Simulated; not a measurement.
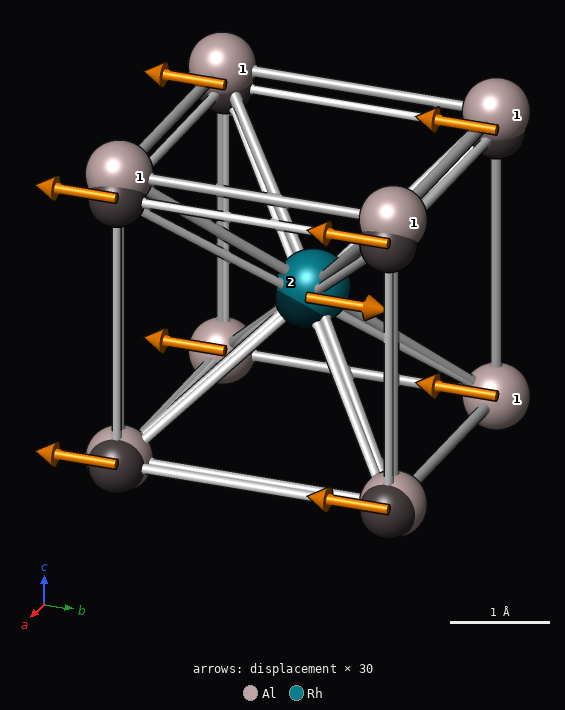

A symmetric starting cell of AlRh, drawn pale, and a changed version of it, drawn solid. The orange arrows show how the atoms are displaced (without the part that the change of the cell carries along), magnified 30 times. Besides, the cell is strained by +6.9 % along c, +0.7 % along b, −4.9 % along a (volume +2.4 %). The picture is a ball-and-stick view of the cell of the calculation, seen from a free direction.

Computed with DFT PBE, scalar-relativistic, plane waves, PAW. Settings: plane-wave cutoff 420 eV; k-point mesh 14 × 12 × 12; occupations gaussian; smearing width 0.1 eV; no spin polarisation.

**Describe the displacements and the computed response.**

Atoms are displaced by 0.03 Å relative to the cell: Al1 0.03 Å along −b, Rh2 0.03 Å along +b. No relaxation follows. The starting cell wasn't computed here and needn't be at equilibrium, so the pressure needn't be due to the change alone. The pressure is 1.7 GPa (not all of it need come from the change, since the unchanged cell can be under pressure at this level too). The principal stresses (compression positive) are 13.1 GPa along a, −3.8 GPa along b, −4.3 GPa along c. The largest forces, 0.33 eV/Å, act on Al1 and Rh2; on Rh2 it points along −b. The forces point straight back along the displacements (cosine −1.00). Near-neighbour distances before and after: Al–Al 2.977 → 2.831 to 3.183 Å, Rh–Rh 2.977 → 2.831 to 3.183 Å, Al–Rh 2.578 → 2.570 to 2.640 Å. The space group (tolerance 0.01 Å) goes from Pm-3m (No. 221) to Pmm2 (No. 25).

Run time: the PBE single point behind this (2 atoms in its input) took 6.9 s of wall time on one thread (processor not recorded). The program was a development build.
